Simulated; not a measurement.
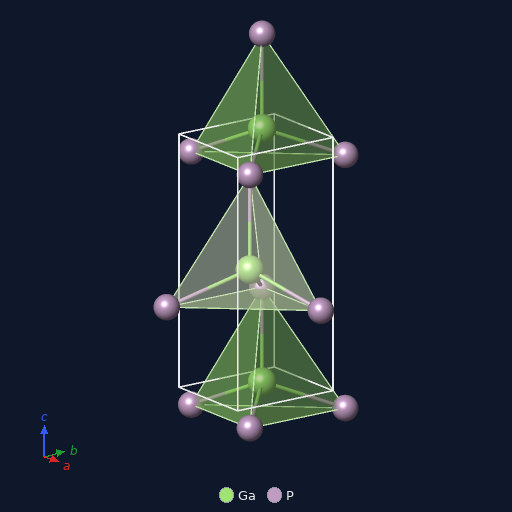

System: GaP, space group P6_3mc (No. 186). The picture shows the cell.

Structure:
```xyz
4
Lattice="3.7646 0.0000 0.0000 -1.8823 3.2602 0.0000 0.0000 0.0000 6.2146" Properties=species:S:1:pos:R:3 pbc="T T T"
Ga    1.8823    1.0867    3.1092
Ga    0.0000    2.1735    0.0019
P     1.8823    1.0867    5.4296
P     0.0000    2.1735    2.3223
```

Calculation: proper piezoelectric stress tensor of an insulator from Berry phases at small strains, Voigt columns xx yy zz yz xz xy, Cartesian axes of the cell vectors; plane waves with PAW datasets, Γ-centred k mesh. Level: PBEsol, no spin polarisation.

- wave cutoff: 420 eV
- k mesh: 12×12×6
- occupations: fixed
- pressure: 5 GPa
- ions: relaxed
- strain amplitude: 0.002

Predict the piezoelectric tensor e in Voigt notation.

The largest components, equal in size at 0.064 C/m², are e31 and e32. Five components exceed 1 % of the largest: e15 = −0.055, e24 = −0.055, e31 = −0.064, e32 = −0.064, e33 = −0.039 C/m².

```tsv
	xx	yy	zz	yz	xz	xy
x	0.000	0.000	0.000	0.000	-0.055	0.000
y	0.000	0.000	0.000	-0.055	0.000	0.000
z	-0.064	-0.064	-0.039	0.000	0.000	0.000
```

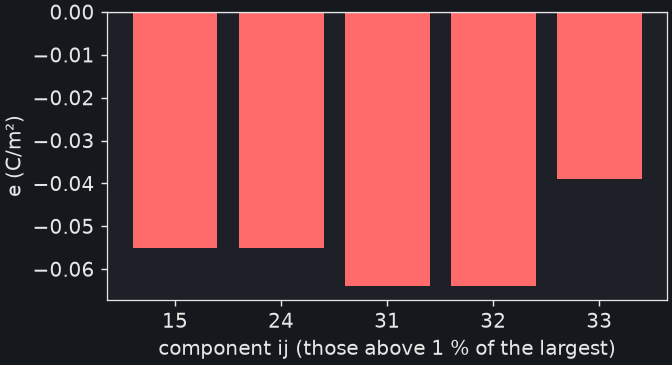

The PBEsol elastic-constant run behind this (4 atoms in its input) needed 15 min of wall time on one thread of Arm Neoverse V1, with a peak memory of 0.81 GiB. Command: `dft run input.yaml --threads 1 --pin off --max-ram 3072MiB --backend cpu --events-out ev --progress --plain --runs-dir out`. The host was shared with other jobs. The program was a development build.
